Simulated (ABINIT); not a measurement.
# Rpa calculation of WS2 (part 3 of 4)

WS2 (P-6m2, 3 atoms in the cell); Kohn-Sham DFT of a periodic cell, LDA, PseudoDojo NC SR LDA v0.4.1 standard, RPA, no spin polarisation (ABINIT 10.8.3); cutoff 816.34 eV, 6×6×1 k-mesh, fixed occupations. The structure derives from a Materials Project entry.

Geometry of the input (Å; fractional positions):
```
3.1835  0.0000  0.0000
-1.5918  2.7570  0.0000
0.0000  0.0000  16.9506
W  0.0000  0.0000  0.0000
S  0.3333  0.6667  0.0920
S  0.3333  0.6667  0.9080
```

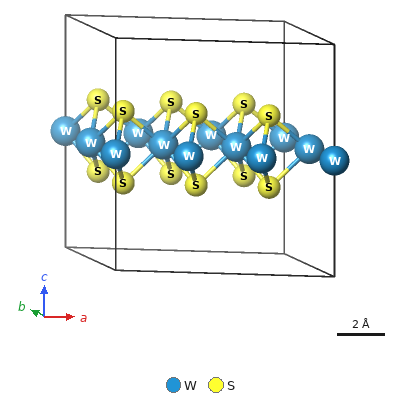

Figure 1. The structure (ball-and-stick view of the 3 × 2 repeat of the cell, with the vacuum cut short, seen slightly off an axis). An atom can appear more than once, as a periodic image.

### The program's output, continued
```
     1)     0.00000000E+00  0.00000000E+00  0.00000000E+00       0.02778
     2)     1.66666667E-01  0.00000000E+00  0.00000000E+00       0.16667
     3)     3.33333333E-01  0.00000000E+00  0.00000000E+00       0.16667
     4)     5.00000000E-01  0.00000000E+00  0.00000000E+00       0.08333
     5)     1.66666667E-01  1.66666667E-01  0.00000000E+00       0.16667
     6)     3.33333333E-01  1.66666667E-01  0.00000000E+00       0.33333
     7)     3.33333333E-01  3.33333333E-01  0.00000000E+00       0.05556

 Together with 12 symmetry operations and time-reversal symmetry
 yields    36 points in the full Brillouin Zone.

 ==== Q-mesh for the screening function ====
 Number of points in the irreducible wedge :     7
 Reduced coordinates and weights :

     1)     0.00000000E+00  0.00000000E+00  0.00000000E+00       0.02778
     2)     1.66666667E-01  0.00000000E+00  0.00000000E+00       0.16667
     3)     3.33333333E-01  0.00000000E+00  0.00000000E+00       0.16667
     4)     5.00000000E-01  0.00000000E+00  0.00000000E+00       0.08333
     5)     1.66666667E-01  1.66666667E-01  0.00000000E+00       0.16667
     6)     3.33333333E-01  1.66666667E-01  0.00000000E+00       0.33333
     7)     3.33333333E-01  3.33333333E-01  0.00000000E+00       0.05556

 Together with 12 symmetry operations and time-reversal symmetry
 yields    36 points in the full Brillouin Zone.

 setmesh: FFT mesh size selected  =    15x   15x   90
          total number of points  =        20250

 vcoul_init : cutoff-mode = AUXILIARY_FUNCTION
 q-points for optical limit:   1
     1)      0.000010    0.000020    0.000030

 Number of electrons calculated from density =   25.9977; Expected =   26.0000
 average of density, n =  0.025895
 r_s =    2.0969
 omega_plasma =   15.5224 [eV]

 calculating chi0 at frequencies [eV] :
  1    0.000000E+00    0.000000E+00
  2    0.000000E+00    2.924234E+03
  3    0.000000E+00    5.403858E+02
  4    0.000000E+00    2.093093E+02
  5    0.000000E+00    1.046644E+02
  6    0.000000E+00    5.887764E+01
  7    0.000000E+00    3.500266E+01
  8    0.000000E+00    2.115438E+01
  9    0.000000E+00    1.257624E+01
 10    0.000000E+00    7.074607E+00
 11    0.000000E+00    3.537634E+00
 12    0.000000E+00    1.370242E+00
 13    0.000000E+00    2.532149E-01

--------------------------------------------------------------------------------
  q-point number  1        q = ( 0.000000, 0.000000, 0.000000) [r.l.u.]
--------------------------------------------------------------------------------
 For q-point:  0.000010 0.000020 0.000030
  dielectric constant =   5.8851
  dielectric constant without local fields =   6.3038

  Average fulfillment of the sum rule on Im[epsilon] for q-point    1 :     76.54  [%]
--------------------------------------------------------------------------------
  q-point number  2        q = ( 0.166667, 0.000000, 0.000000) [r.l.u.]
--------------------------------------------------------------------------------
  Average fulfillment of the sum rule on Im[epsilon] for q-point    2 :     77.12  [%]

--------------------------------------------------------------------------------
  q-point number  3        q = ( 0.333333, 0.000000, 0.000000) [r.l.u.]
--------------------------------------------------------------------------------
  Average fulfillment of the sum rule on Im[epsilon] for q-point    3 :     66.52  [%]

--------------------------------------------------------------------------------
  q-point number  4        q = ( 0.500000, 0.000000, 0.000000) [r.l.u.]
--------------------------------------------------------------------------------
  Average fulfillment of the sum rule on Im[epsilon] for q-point    4 :     62.59  [%]

--------------------------------------------------------------------------------
  q-point number  5        q = ( 0.166667, 0.166667, 0.000000) [r.l.u.]
--------------------------------------------------------------------------------
  Average fulfillment of the sum rule on Im[epsilon] for q-point    5 :     68.91  [%]

--------------------------------------------------------------------------------
  q-point number  6        q = ( 0.333333, 0.166667, 0.000000) [r.l.u.]
--------------------------------------------------------------------------------
  Average fulfillment of the sum rule on Im[epsilon] for q-point    6 :     62.69  [%]

--------------------------------------------------------------------------------
  q-point number  7        q = ( 0.333333, 0.333333, 0.000000) [r.l.u.]
--------------------------------------------------------------------------------
  Average fulfillment of the sum rule on Im[epsilon] for q-point    7 :     61.47  [%]

================================================================================
== DATASET  4 ==================================================================

--- !DatasetInfo
iteration_state: {dtset: 4, }
dimensions: {natom: 3, nkpt: 7, mband: 114, nsppol: 1, nspinor: 1, nspden: 1, mpw: 3684, }
cutoff_energies: {ecut:  18.0, pawecutdg:  -1.0, }
electrons: {nelect:   2.60000000E+01, charge:   0.00000000E+00, occopt:   1.00000000E+00, tsmear:   1.00000000E-02, }
meta: {optdriver: 3, gwcalctyp: 1, }
...

 mkfilename : getwfk/=0, take file _WFK from output of DATASET   2.

 Exchange-correlation functional for the present dataset will be:
  LDA: Perdew-Wang 92 LSD fit to Ceperley-Alder data - ixc=7
  J.P.Perdew and Y.Wang, PRB 45, 13244 (1992)

 SCREENING: Calculation of the susceptibility and dielectric matrices

 Based on a program developped by R.W. Godby, V. Olevano, G. Onida, and L. Reining.
 Incorporated in ABINIT by V. Olevano, G.-M. Rignanese, and M. Torrent.

 Real(R)+Recip(G) space primitive vectors, cartesian coordinates (Bohr,Bohr^-1):
 R(1)=  6.0159740  0.0000000  0.0000000  G(1)=  0.1662241  0.0959695  0.0000000
 R(2)= -3.0079870  5.2099863  0.0000000  G(2)=  0.0000000  0.1919391  0.0000000
 R(3)=  0.0000000  0.0000000 32.0319499  G(3)=  0.0000000  0.0000000  0.0312188
 Unit cell volume ucvol=  1.0039820E+03 bohr^3
 Angles (23,13,12)=  9.00000000E+01  9.00000000E+01  1.20000000E+02 degrees
--------------------------------------------------------------------------------

 ==== K-mesh for the wavefunctions ====
 Number of points in the irreducible wedge :     7
 Reduced coordinates and weights :

     1)     0.00000000E+00  0.00000000E+00  0.00000000E+00       0.02778
     2)     1.66666667E-01  0.00000000E+00  0.00000000E+00       0.16667
     3)     3.33333333E-01  0.00000000E+00  0.00000000E+00       0.16667
     4)     5.00000000E-01  0.00000000E+00  0.00000000E+00       0.08333
     5)     1.66666667E-01  1.66666667E-01  0.00000000E+00       0.16667
     6)     3.33333333E-01  1.66666667E-01  0.00000000E+00       0.33333
     7)     3.33333333E-01  3.33333333E-01  0.00000000E+00       0.05556

 Together with 12 symmetry operations and time-reversal symmetry
 yields    36 points in the full Brillouin Zone.

 ==== Q-mesh for the screening function ====
 Number of points in the irreducible wedge :     7
 Reduced coordinates and weights :

     1)     0.00000000E+00  0.00000000E+00  0.00000000E+00       0.02778
     2)     1.66666667E-01  0.00000000E+00  0.00000000E+00       0.16667
     3)     3.33333333E-01  0.00000000E+00  0.00000000E+00       0.16667
     4)     5.00000000E-01  0.00000000E+00  0.00000000E+00       0.08333
     5)     1.66666667E-01  1.66666667E-01  0.00000000E+00       0.16667
     6)     3.33333333E-01  1.66666667E-01  0.00000000E+00       0.33333
     7)     3.33333333E-01  3.33333333E-01  0.00000000E+00       0.05556

 Together with 12 symmetry operations and time-reversal symmetry
 yields    36 points in the full Brillouin Zone.

 setmesh: FFT mesh size selected  =    15x   15x   90
          total number of points  =        20250

 vcoul_init : cutoff-mode = AUXILIARY_FUNCTION
 q-points for optical limit:   1
     1)      0.000010    0.000020    0.000030

 Number of electrons calculated from density =   25.9977; Expected =   26.0000
 average of density, n =  0.025895
 r_s =    2.0969
 omega_plasma =   15.5224 [eV]

 calculating chi0 at frequencies [eV] :
  1    0.000000E+00    0.000000E+00
  2    0.000000E+00    2.924234E+03
  3    0.000000E+00    5.403858E+02
  4    0.000000E+00    2.093093E+02
  5    0.000000E+00    1.046644E+02
  6    0.000000E+00    5.887764E+01
  7    0.000000E+00    3.500266E+01
  8    0.000000E+00    2.115438E+01
  9    0.000000E+00    1.257624E+01
 10    0.000000E+00    7.074607E+00
 11    0.000000E+00    3.537634E+00
 12    0.000000E+00    1.370242E+00
 13    0.000000E+00    2.532149E-01

--------------------------------------------------------------------------------
  q-point number  1        q = ( 0.000000, 0.000000, 0.000000) [r.l.u.]
--------------------------------------------------------------------------------
 For q-point:  0.000010 0.000020 0.000030
  dielectric constant =   5.8257
  dielectric constant without local fields =   6.3099

  Average fulfillment of the sum rule on Im[epsilon] for q-point    1 :     81.68  [%]
--------------------------------------------------------------------------------
  q-point number  2        q = ( 0.166667, 0.000000, 0.000000) [r.l.u.]
--------------------------------------------------------------------------------
  Average fulfillment of the sum rule on Im[epsilon] for q-point    2 :     82.47  [%]

--------------------------------------------------------------------------------
  q-point number  3        q = ( 0.333333, 0.000000, 0.000000) [r.l.u.]
--------------------------------------------------------------------------------
  Average fulfillment of the sum rule on Im[epsilon] for q-point    3 :     73.77  [%]

--------------------------------------------------------------------------------
  q-point number  4        q = ( 0.500000, 0.000000, 0.000000) [r.l.u.]
--------------------------------------------------------------------------------
  Average fulfillment of the sum rule on Im[epsilon] for q-point    4 :     70.66  [%]

--------------------------------------------------------------------------------
  q-point number  5        q = ( 0.166667, 0.166667, 0.000000) [r.l.u.]
--------------------------------------------------------------------------------
  Average fulfillment of the sum rule on Im[epsilon] for q-point    5 :     75.69  [%]

--------------------------------------------------------------------------------
  q-point number  6        q = ( 0.333333, 0.166667, 0.000000) [r.l.u.]
--------------------------------------------------------------------------------
  Average fulfillment of the sum rule on Im[epsilon] for q-point    6 :     70.88  [%]

--------------------------------------------------------------------------------
  q-point number  7        q = ( 0.333333, 0.333333, 0.000000) [r.l.u.]
--------------------------------------------------------------------------------
  Average fulfillment of the sum rule on Im[epsilon] for q-point    7 :     70.01  [%]

================================================================================
== DATASET  5 ==================================================================

--- !DatasetInfo
iteration_state: {dtset: 5, }
dimensions: {natom: 3, nkpt: 7, mband: 160, nsppol: 1, nspinor: 1, nspden: 1, mpw: 3684, }
cutoff_energies: {ecut:  18.0, pawecutdg:  -1.0, }
electrons: {nelect:   2.60000000E+01, charge:   0.00000000E+00, occopt:   1.00000000E+00, tsmear:   1.00000000E-02, }
meta: {optdriver: 3, gwcalctyp: 1, }
...

 mkfilename : getwfk/=0, take file _WFK from output of DATASET   2.

 Exchange-correlation functional for the present dataset will be:
  LDA: Perdew-Wang 92 LSD fit to Ceperley-Alder data - ixc=7
  J.P.Perdew and Y.Wang, PRB 45, 13244 (1992)

 SCREENING: Calculation of the susceptibility and dielectric matrices

 Based on a program developped by R.W. Godby, V. Olevano, G. Onida, and L. Reining.
 Incorporated in ABINIT by V. Olevano, G.-M. Rignanese, and M. Torrent.

 Real(R)+Recip(G) space primitive vectors, cartesian coordinates (Bohr,Bohr^-1):
 R(1)=  6.0159740  0.0000000  0.0000000  G(1)=  0.1662241  0.0959695  0.0000000
 R(2)= -3.0079870  5.2099863  0.0000000  G(2)=  0.0000000  0.1919391  0.0000000
 R(3)=  0.0000000  0.0000000 32.0319499  G(3)=  0.0000000  0.0000000  0.0312188
 Unit cell volume ucvol=  1.0039820E+03 bohr^3
 Angles (23,13,12)=  9.00000000E+01  9.00000000E+01  1.20000000E+02 degrees
--------------------------------------------------------------------------------

 ==== K-mesh for the wavefunctions ====
 Number of points in the irreducible wedge :     7
 Reduced coordinates and weights :

     1)     0.00000000E+00  0.00000000E+00  0.00000000E+00       0.02778
     2)     1.66666667E-01  0.00000000E+00  0.00000000E+00       0.16667
     3)     3.33333333E-01  0.00000000E+00  0.00000000E+00       0.16667
     4)     5.00000000E-01  0.00000000E+00  0.00000000E+00       0.08333
     5)     1.66666667E-01  1.66666667E-01  0.00000000E+00       0.16667
     6)     3.33333333E-01  1.66666667E-01  0.00000000E+00       0.33333
     7)     3.33333333E-01  3.33333333E-01  0.00000000E+00       0.05556

 Together with 12 symmetry operations and time-reversal symmetry
 yields    36 points in the full Brillouin Zone.

 ==== Q-mesh for the screening function ====
 Number of points in the irreducible wedge :     7
 Reduced coordinates and weights :

     1)     0.00000000E+00  0.00000000E+00  0.00000000E+00       0.02778
     2)     1.66666667E-01  0.00000000E+00  0.00000000E+00       0.16667
     3)     3.33333333E-01  0.00000000E+00  0.00000000E+00       0.16667
     4)     5.00000000E-01  0.00000000E+00  0.00000000E+00       0.08333
     5)     1.66666667E-01  1.66666667E-01  0.00000000E+00       0.16667
     6)     3.33333333E-01  1.66666667E-01  0.00000000E+00       0.33333
     7)     3.33333333E-01  3.33333333E-01  0.00000000E+00       0.05556

 Together with 12 symmetry operations and time-reversal symmetry
 yields    36 points in the full Brillouin Zone.

 setmesh: FFT mesh size selected  =    15x   15x   90
          total number of points  =        20250

 vcoul_init : cutoff-mode = AUXILIARY_FUNCTION
 q-points for optical limit:   1
     1)      0.000010    0.000020    0.000030

 Number of electrons calculated from density =   25.9977; Expected =   26.0000
 average of density, n =  0.025895
 r_s =    2.0969
 omega_plasma =   15.5224 [eV]

 calculating chi0 at frequencies [eV] :
  1    0.000000E+00    0.000000E+00
  2    0.000000E+00    2.924234E+03
  3    0.000000E+00    5.403858E+02
  4    0.000000E+00    2.093093E+02
  5    0.000000E+00    1.046644E+02
  6    0.000000E+00    5.887764E+01
  7    0.000000E+00    3.500266E+01
  8    0.000000E+00    2.115438E+01
  9    0.000000E+00    1.257624E+01
 10    0.000000E+00    7.074607E+00
 11    0.000000E+00    3.537634E+00
 12    0.000000E+00    1.370242E+00
 13    0.000000E+00    2.532149E-01

--------------------------------------------------------------------------------
  q-point number  1        q = ( 0.000000, 0.000000, 0.000000) [r.l.u.]
--------------------------------------------------------------------------------
 For q-point:  0.000010 0.000020 0.000030
  dielectric constant =   5.7665
  dielectric constant without local fields =   6.3117

  Average fulfillment of the sum rule on Im[epsilon] for q-point    1 :     85.72  [%]
--------------------------------------------------------------------------------
  q-point number  2        q = ( 0.166667, 0.000000, 0.000000) [r.l.u.]
```

The ABINIT run behind this (3 atoms in its input) needed 4.2 min (wall time) on 4 MPI ranks of Intel Xeon 6975P-C (Granite Rapids). Command: `mpirun --bind-to none -np 4 abinit run.abi > log 2>&1`. The host was shared with other jobs.
